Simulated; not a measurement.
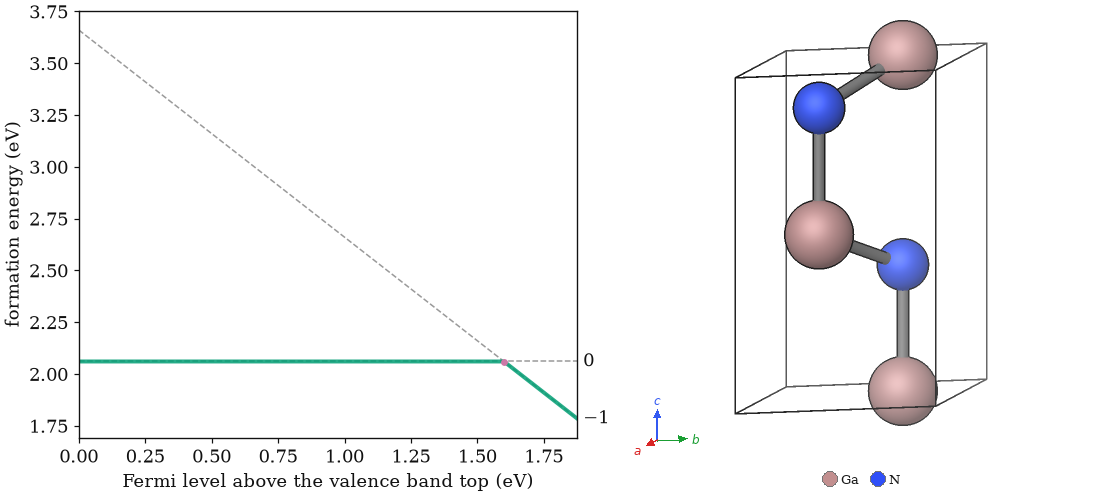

**Figure.** Formation energy of each charge state against the Fermi level for substitution (removed Ga, added Mn) in GaN. The thick line follows the lowest charge state; the axis spans the host's computed gap. The cell is drawn beside the plot.

The stable charge changes at 1.60 eV (0/−1) above the valence band top. Of the charges run, the lowest is 0 at the valence band top, 0 at mid-gap and −1 at the conduction band bottom, 1.88 eV higher. With the Fermi level at mid-gap the formation energy is 2.1 eV against the elements' standard states.

Calculation: charge states of a point defect in a periodic supercell, each relaxed, energies over the elements' standard states with the Fermi level at the host's valence band top, point-charge and potential alignment terms added, no band filling term, levels over that top; plane waves with PAW datasets; energies extrapolated to zero smearing. Level: PBEsol, allowed.

```tsv
setting	value
host atoms in supercell	36
wave cutoff	420 eV
k mesh	2×2×2
occupations	Gaussian
smearing width	0.01 eV
k shift	(0.5, 0.5, 0.5) (mesh steps)
start displacement	0.06 Å
defect kind	substitution
removed element	Ga
added element	Mn
defect place	(0.6667, 0.3333, 0.4992) (fraction of the host cell vector)
host gap	1.875 eV
static dielectric xx yy zz	(10.1, 10.1, 11.18)
```

Cell as given: a = 3.183 Å, b = 3.183 Å, c = 5.185 Å, α = 90.00°, β = 90.00°, γ = 120.00°; 4 atoms.

Keep in mind: another magnetic order may lie lower; charged cell in a neutralising background; coarse k mesh; narrow smearing for a metal; random start near the defect, other minima possible; small supercell.

Wall times with 36 atoms in the input: PBEsol single point, 13 s; PBEsol relaxation (2 runs), 5.8 to 14 min each. They ran on 4 threads of AMD EPYC (Zen 3). Launch command: `dft run input.yaml --threads 4 --pin off --max-ram 8192MiB --backend cpu --events-out ev --progress --plain --runs-dir out`. Each time covers all that its run computed. The machines were shared with other jobs. The program was a development build.
